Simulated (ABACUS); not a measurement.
**Electronic-structure run, with input and output: V**

The run: band-structure run of V (Im-3m, 1 atom in the cell). Method and program: Kohn-Sham DFT of a periodic cell, LDA, PseudoDojo NC SR 0.4.1 LDA stringent, spin-polarised (ABACUS 3.10.1).

The structure derives from an entry of the Crystallography Open Database. It belongs to a series of runs on one base structure; here: bands on the converged density.

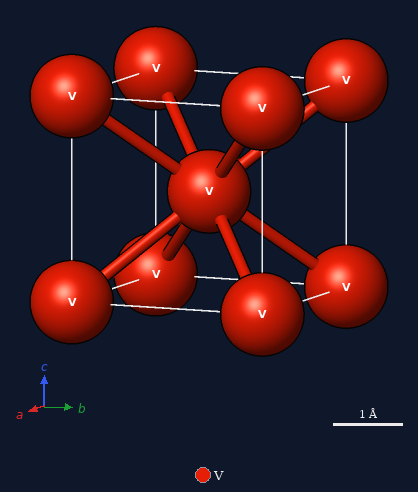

*The structure (ball-and-stick view of the cell 2 times as large as that of the calculation, set on its symmetry axes, seen slightly off an axis).*

Near neighbours in the crystal (not all of them lie inside the picture): V has 8 V at 2.62 Å.

## Input
```
INPUT_PARAMETERS
suffix              V
calculation         nscf
basis_type          lcao
pseudo_dir          ./
orbital_dir         ./
symmetry            -1
dft_functional      pz
ecutwfc             100.0
pseudo_rcut         10
nspin               2
nbands              18
ks_solver           genelpa
smearing_method     fd
smearing_sigma      0.00367493
scf_thr             1e-07
scf_nmax            100
mixing_type         broyden
mixing_beta         0.4
init_chg            file
out_band            1
```

## File STRU
```
ATOMIC_SPECIES
V 50.9415 V.upf

NUMERICAL_ORBITAL
V_confined-atom_7au_3s2p2d1f.orb

LATTICE_CONSTANT
1.8897261246

LATTICE_VECTORS
1.5143500000 1.5143500000 1.5143500000
-1.5143500000 1.5143500000 1.5143500000
-1.5143500000 -1.5143500000 1.5143500000

ATOMIC_POSITIONS
Direct

V
0.0
1
0.0000000000 0.0000000000 0.0000000000 1 1 1 mag 2
```

## File KPT
```
K_POINTS
8
Line
0.00000000 0.00000000 0.00000000 10 // G
-0.50000000 -0.50000000 -0.50000000 10 // H
0.00000000 0.00000000 -0.50000000 10 // N
0.00000000 0.00000000 0.00000000 10 // G
-0.25000000 0.25000000 -0.25000000 10 // P
-0.50000000 -0.50000000 -0.50000000 1 // H
-0.25000000 0.25000000 -0.25000000 10 // P
0.00000000 0.00000000 -0.50000000 1 // N
```

Machine: 4 threads of Intel Xeon @ 2.50GHz (Skylake/Cascade Lake), 16 GiB of memory available, shared host.

Command:
```bash
OMP_NUM_THREADS=1 mpirun -np 4 abacus > log
```

## Output
```
ABACUS v3.10.1

               Atomic-orbital Based Ab-initio Computation at UStc

 ------------------------------------------------------------------------------------

 READING GENERAL INFORMATION
                           global_out_dir = OUT.V/
                           global_in_card = INPUT
                               pseudo_dir = ./
                              orbital_dir = ./
                                    DSIZE = 4
                                    GSIZE = 1

 READING UNITCELL INFORMATION
                                    ntype = 1
                  lattice constant (Bohr) = 1.88973
              lattice constant (Angstrom) = 1

 READING ATOM TYPE 1
                               atom label = V
                      L=0, number of zeta = 3
                      L=1, number of zeta = 2
                      L=2, number of zeta = 2
                      L=3, number of zeta = 1
             number of atom for this type = 1
               magnetization of element 1 = 2

                        TOTAL ATOM NUMBER = 1
DIRECT COORDINATES
    atom                   x                   y                   z     mag                  vx                  vy                  vz
taud_V1            0.0000000000        0.0000000000        0.0000000000  2.0000        0.0000000000        0.0000000000        0.0000000000

                          Volume (Bohr^3) = 93.7423
                             Volume (A^3) = 13.8912

 Lattice vectors: (Cartesian coordinate: in unit of a_0)
             +1.51435            +1.51435            +1.51435
             -1.51435            +1.51435            +1.51435
             -1.51435            -1.51435            +1.51435
 Reciprocal vectors: (Cartesian coordinate: in unit of 2 pi/a_0)
            +0.330175                  -0           +0.330175
            -0.330175           +0.330175                  -0
                   +0           -0.330175           +0.330175
 The esolver type has been set to : ksdft_lcao

                PAO radial cut off (Bohr) = 10

 Read in pseudopotential file is V.upf
                     pseudopotential type = NC
          exchange-correlation functional = SLAPWNOGXNOGC
                 nonlocal core correction = 1
                        valence electrons = 13
                                     lmax = 2
                           number of zeta = 4
                     number of projectors = 6
                           L of projector = 0
                           L of projector = 0
                           L of projector = 1
                           L of projector = 1
                           L of projector = 2
                           L of projector = 2
 XC functional updated to : pz
          exchange-correlation functional = PZ
     initial pseudo atomic orbital number = 10
 The readin total magnetization is 2

 SETUP THE ELECTRONS NUMBER
             electron number of element V = 13
       total electron number of element V = 13
            AUTOSET number of electrons:  = 13
                           occupied bands = 7
                                   NLOCAL = 26
                                   NBANDS = 18
                                   NBANDS = 18
                                   NLOCAL = 26

%%%%%%%%%%%%%%%%%%%%%%%%%%%%%%%%%%%%%%%%%%%%%%%%%%%%%%%%%%%%%%%%%%%%%%%%%%%%%%%%%%%%%%%%%%%%%%%%%%%%%%%%%%
 Warning: the number of valence electrons in pseudopotential > 5 for V: [Ar] 3d3 4s2
 Pseudopotentials with additional electrons can yield (more) accurate outcomes, but may be less efficient.
 If you're confident that your chosen pseudopotential is appropriate, you can safely ignore this warning.
%%%%%%%%%%%%%%%%%%%%%%%%%%%%%%%%%%%%%%%%%%%%%%%%%%%%%%%%%%%%%%%%%%%%%%%%%%%%%%%%%%%%%%%%%%%%%%%%%%%%%%%%%%

 SETUP THE PLANE WAVE BASIS
 energy cutoff for charge/potential (unit:Ry) = 400
            fft grid for charge/potential = [ 32, 32, 32 ]
                        fft grid division = [ 4, 4, 4 ]
        big fft grid for charge/potential = [ 8, 8, 8 ]
                                     nbxx = 128
                                     nrxx = 8192

 SETUP PLANE WAVES FOR CHARGE/POTENTIAL
                    number of plane waves = 12623
                         number of sticks = 735

 PARALLEL PW FOR CHARGE/POTENTIAL
     PROC   COLUMNS(POT)             PW
        1            184           3156
        2            184           3156
        3            183           3155
        4            184           3156
 --------------- sum -------------------
        4            735          12623
                            number of |g| = 151
                                  max |g| = 35.9751
                                  min |g| = 0.218031

----------- Double Check Mixing Parameters Begin ------------
mixing_type: broyden
mixing_beta: 0.4
mixing_gg0: 1
mixing_gg0_min: 0.1
mixing_beta_mag: 1.6
mixing_gg0_mag: 0
mixing_ndim: 8
----------- Double Check Mixing Parameters End ------------

 SETUP K-POINTS
                                    nspin = 2
                                   nkstot = 62
K-POINTS DIRECT COORDINATES
 KPOINTS    DIRECT_X    DIRECT_Y    DIRECT_Z  WEIGHT
       1  0.00000000  0.00000000  0.00000000  1.0000
       2 -0.05000000 -0.05000000 -0.05000000  1.0000
       3 -0.10000000 -0.10000000 -0.10000000  1.0000
       4 -0.15000000 -0.15000000 -0.15000000  1.0000
       5 -0.20000000 -0.20000000 -0.20000000  1.0000
       6 -0.25000000 -0.25000000 -0.25000000  1.0000
       7 -0.30000000 -0.30000000 -0.30000000  1.0000
       8 -0.35000000 -0.35000000 -0.35000000  1.0000
       9 -0.40000000 -0.40000000 -0.40000000  1.0000
      10 -0.45000000 -0.45000000 -0.45000000  1.0000
      11 -0.50000000 -0.50000000 -0.50000000  1.0000
      12 -0.45000000 -0.45000000 -0.50000000  1.0000
      13 -0.40000000 -0.40000000 -0.50000000  1.0000
      14 -0.35000000 -0.35000000 -0.50000000  1.0000
      15 -0.30000000 -0.30000000 -0.50000000  1.0000
      16 -0.25000000 -0.25000000 -0.50000000  1.0000
      17 -0.20000000 -0.20000000 -0.50000000  1.0000
      18 -0.15000000 -0.15000000 -0.50000000  1.0000
      19 -0.10000000 -0.10000000 -0.50000000  1.0000
      20 -0.05000000 -0.05000000 -0.50000000  1.0000
      21  0.00000000  0.00000000 -0.50000000  1.0000
      22  0.00000000  0.00000000 -0.45000000  1.0000
      23  0.00000000  0.00000000 -0.40000000  1.0000
      24  0.00000000  0.00000000 -0.35000000  1.0000
      25  0.00000000  0.00000000 -0.30000000  1.0000
      26  0.00000000  0.00000000 -0.25000000  1.0000
      27  0.00000000  0.00000000 -0.20000000  1.0000
      28  0.00000000  0.00000000 -0.15000000  1.0000
      29  0.00000000  0.00000000 -0.10000000  1.0000
      30  0.00000000  0.00000000 -0.05000000  1.0000
[... 32 further k points ...]

           k-point number in this process = 62
       minimum distributed K point number = 62
                             nks(nspin=2) = 124
                          nkstot(nspin=2) = 124

[... K-POINTS CARTESIAN COORDINATES: 124 rows ...]

[... K-POINTS DIRECT COORDINATES: 124 rows ...]

 SETUP PLANE WAVES FOR WAVE FUNCTIONS
     energy cutoff for wavefunc (unit:Ry) = 100
              fft grid for wave functions = [ 32, 32, 32 ]
                    number of plane waves = 2171
                         number of sticks = 229

 PARALLEL PW FOR WAVE FUNCTIONS
     PROC   COLUMNS(POT)             PW
        1             58            543
        2             58            543
        3             56            543
        4             57            542
 --------------- sum -------------------
        4            229           2171

 SET NONLOCAL PSEUDOPOTENTIAL PROJECTORS
 max number of nonlocal projetors among all species is 6

 -------------------------------------------
 NONSELF-CONSISTENT
 -------------------------------------------

 SETUP SEARCHING RADIUS FOR PROGRAM TO SEARCH ADJACENT ATOMS
                  longest orb rcut (Bohr) = 7
   longest nonlocal projector rcut (Bohr) = 1.7
                     search radius (Bohr) = 17.4
              searching radius is (Bohr)) = 17.4
         searching radius unit is (Bohr)) = 1.89
                         PeriodicBoundary = 1
                        Radius(unit:lat0) = 9.21
                                   glayer = [ 6, 6, 6 ]
                             glayer_minus = [ 5, 5, 5 ]

Find the coordinate range of the input atom(unit:lat0).
                                  min_tau = [ -22.7, -22.7, -22.7 ]
                                  max_tau = [ 22.7, 22.7, 22.7 ]
                                BoxNumber = [ 11, 11, 11 ]

 SETUP EXTENDED REAL SPACE GRID FOR GRID INTEGRATION
                          real space grid = [ 32, 32, 32 ]
                 big cell numbers in grid = [ 8, 8, 8 ]
             meshcell numbers in big cell = [ 4, 4, 4 ]
                        extended fft grid = [ 14, 14, 14 ]
                dimension of extened grid = [ 37, 37, 37 ]
                            UnitCellTotal = 125
              Atom number in sub-FFT-grid = 1
    Local orbitals number in sub-FFT-grid = 26
                                ParaV.nnr = 25181
                                 init_chg = file
 try to read charge from file
 Read in the charge density: OUT.V//V-CHARGE-DENSITY.restart

 LCAO ALGORITHM --------------- ION=   1  ELEC=   1--------------------------------
[... levels at 124 k points of this process ...]

          total magnetism (Bohr mag/cell) = 7.05529e-08
       absolute magnetism (Bohr mag/cell) = 1.06716e-07
                        nelec for spin up = 6.50000
                      nelec for spin down = 6.50000

 Density error is 0.00000000000
----------------------------------------------------------
     Energy           Rydberg                 eV
----------------------------------------------------------
 E_KohnSham     -147.5651619423      -2007.7270287087
 E_KS(sigma->0) -147.5642327817      -2007.7143868294
 E_Harris       -147.5651619423      -2007.7270287087
 E_band         -11.2082563441       -152.4961509249
 E_one_elec     -46.7245514065       -635.7201356230
 E_Hartree      29.2464720322        397.9186660352
 E_xc           -22.6265456961       -307.8499475250
 E_Ewald        -107.4586785505      -1462.0503278372
 E_entropy(-TS) -0.0018583213        -0.0252837587
 E_descf        0.0000000000         0.0000000000
 E_exx          0.0000000000         0.0000000000
 E_Fermi        1.1873685108         16.1549773731
----------------------------------------------------------

 charge density convergence is achieved
 final etot is -2007.7270287 eV
 EFERMI = 16.154977373 eV

 STATE ENERGY(eV) AND OCCUPATIONS    NSPIN == 2
SPIN UP :
 1/62 kpoint (Cartesian) = 0.0000 0.0000 0.0000 (387 pws)
       1       -47.3643      0.0161290
       2       -21.0261      0.0161290
       3       -21.0261      0.0161290
       4       -21.0261      0.0161290
       5        9.28530      0.0161290
       6        16.1648     0.00727740
       7        16.1648     0.00727740
       8        16.1648     0.00727740
       9        18.1166    1.47720e-19
      10        18.1166    1.47720e-19
      11        36.4210        0.00000
      12        36.4210        0.00000
      13        36.4210        0.00000
      14        47.2020        0.00000
      15        47.2020        0.00000
      16        47.2020        0.00000
      17        52.3046        0.00000
      18        52.3046        0.00000

 2/62 kpoint (Cartesian) = 0.0000 0.0000 -0.033017 (386 pws)
       1       -47.3556      0.0161290
       2       -21.0557      0.0161290
       3       -21.0393      0.0161290
       4       -21.0393      0.0161290
       5        9.48298      0.0161290
       6        16.1517     0.00832518
       7        16.1517     0.00832518
       8        16.2338     0.00276174
       9        17.9587    3.47068e-18
      10        18.1701    5.06476e-20
      11        36.0695        0.00000
      12        36.5589        0.00000
      13        36.5589        0.00000
      14        44.8975        0.00000
      15        45.7552        0.00000
      16        45.7552        0.00000
      17        52.0710        0.00000
      18        53.8895        0.00000

 3/62 kpoint (Cartesian) = 0.0000 0.0000 -0.066035 (383 pws)
       1       -47.3304      0.0161290
       2       -21.1369      0.0161290
       3       -21.0781      0.0161290
       4       -21.0781      0.0161290
       5        10.0549      0.0161290
       6        16.1321     0.00987446
       7        16.1321     0.00987446
       8        16.4366    5.74872e-05
       9        17.5108    2.69629e-14
      10        18.3165    2.70819e-21
      11        35.1502        0.00000
      12        36.7708        0.00000
      13        36.7708        0.00000
      14        40.9848        0.00000
      15        43.8263        0.00000
      16        43.8263        0.00000
      17        51.4214        0.00000
      18        56.0310        0.00000

 4/62 kpoint (Cartesian) = 0.0000 0.0000 -0.099052 (388 pws)
       1       -47.2920      0.0161290
       2       -21.2498      0.0161290
       3       -21.1392      0.0161290
       4       -21.1392      0.0161290
       5        10.9259      0.0161290
       6        16.1581     0.00781519
       7        16.1581     0.00781519
       8        16.7600    8.97013e-08
       9        16.8429    1.70632e-08
      10        18.5266    4.05607e-23
      11        34.1323        0.00000
      12        36.3265        0.00000
      13        36.3265        0.00000
      14        37.7366        0.00000
      15        43.2711        0.00000
      16        43.2711        0.00000
      17        50.5430        0.00000
      18        57.8638        0.00000

 5/62 kpoint (Cartesian) = 0.0000 0.0000 -0.13207 (389 pws)
       1       -47.2454      0.0161290
       2       -21.3691      0.0161290
       3       -21.2176      0.0161290
       4       -21.2176      0.0161290
       5        11.9544      0.0161290
       6        16.0486      0.0144112
       7        16.2908    0.000999414
       8        16.2908    0.000999414
       9        17.1808    1.98267e-11
      10        18.7935    1.94746e-25
      11        33.3647        0.00000
      12        34.8813        0.00000
      13        34.8813        0.00000
      14        35.5423        0.00000
      15        44.5379        0.00000
      16        44.5379        0.00000
      17        49.6946        0.00000
      18        56.8495        0.00000

 6/62 kpoint (Cartesian) = 0.0000 0.0000 -0.16509 (387 pws)
       1       -47.1961      0.0161290
       2       -21.4724      0.0161290
       3       -21.3062      0.0161290
       4       -21.3062      0.0161290
       5        12.9047      0.0161290
       6        15.2234      0.0161290
       7        16.5785    3.37893e-06
       8        16.5785    3.37893e-06
       9        17.6656    1.21951e-15
      10        19.2074    4.95001e-29
      11        32.8816        0.00000
      12        32.9884        0.00000
      13        32.9884        0.00000
      14        34.1834        0.00000
      15        47.1127        0.00000
      16        47.1127        0.00000
      17        49.0364        0.00000
      18        52.2831        0.00000

[... levels at 118 further k points ...]

 --------------------------------------------
 !FINAL_ETOT_IS -2007.727028708695 eV
 --------------------------------------------

 Output bands in file: OUT.V/BANDS_1.dat

 Output bands in file: OUT.V/BANDS_2.dat
```

## Standard output
```
ABACUS v3.10.1

               Atomic-orbital Based Ab-initio Computation at UStc

 dft_functional readin is: pz
 dft_functional in pseudopot file is: SLAPWNOGXNOGC
 Please make sure this is what you need

%%%%%%%%%%%%%%%%%%%%%%%%%%%%%%%%%%%%%%%%%%%%%%%%%%%%%%%%%%%%%%%%%%%%%%%%%%%%%%%%%%%%%%%%%%%%%%%%%%%%%%%%%
 Warning: the number of valence electrons in pseudopotential > 5 for V: [Ar] 3d3 4s2
 Pseudopotentials with additional electrons can yield (more) accurate outcomes, but may be less efficient.
 If you're confident that your chosen pseudopotential is appropriate, you can safely ignore this warning.
%%%%%%%%%%%%%%%%%%%%%%%%%%%%%%%%%%%%%%%%%%%%%%%%%%%%%%%%%%%%%%%%%%%%%%%%%%%%%%%%%%%%%%%%%%%%%%%%%%%%%%%%%

 UNIFORM GRID DIM        : 32 * 32 * 32
 UNIFORM GRID DIM(BIG)   : 8 * 8 * 8
 ---------------------------------------------------------
 ---------------------------------------------------------
 SPIN    KPOINTS         PROCESSORS  THREADS     NBASE
 2       124             4           4           26
 ---------------------------------------------------------
 Use Systematically Improvable Atomic bases
 ---------------------------------------------------------
 ELEMENT ORBITALS        NBASE       NATOM       XC
 V       3s2p2d1f-7au    26          1
 ---------------------------------------------------------
 Initial plane wave basis and FFT box
 ---------------------------------------------------------
 -------------------------------------------
 NONSELF-CONSISTENT :
 -------------------------------------------
 START CHARGE      : file
 ITER      TMAG       AMAG        ETOT/eV          EDIFF/eV         DRHO     TIME/s
 GE1      7.06e-08   1.07e-07  -2.00772703e+03   0.00000000e+00   0.0000e+00   0.69
```

## Key numbers

| quantity | value |
| --- | --- |
| outcome | converged |
| space group (tolerance 0.01 Å) | Im-3m (229) |
| electrons treated | 13 |
| Fermi energy of the self-consistent step | 15.754 eV |
| net moment of the cell | 0.00 μB |
| integrated absolute moment | 0.00 μB |
| wall time | 1.1 s (CPU time 4.1 s) |
| peak memory | 0.36 GiB |

## Notes

Points of doubt noted for this run: home made orbitals.
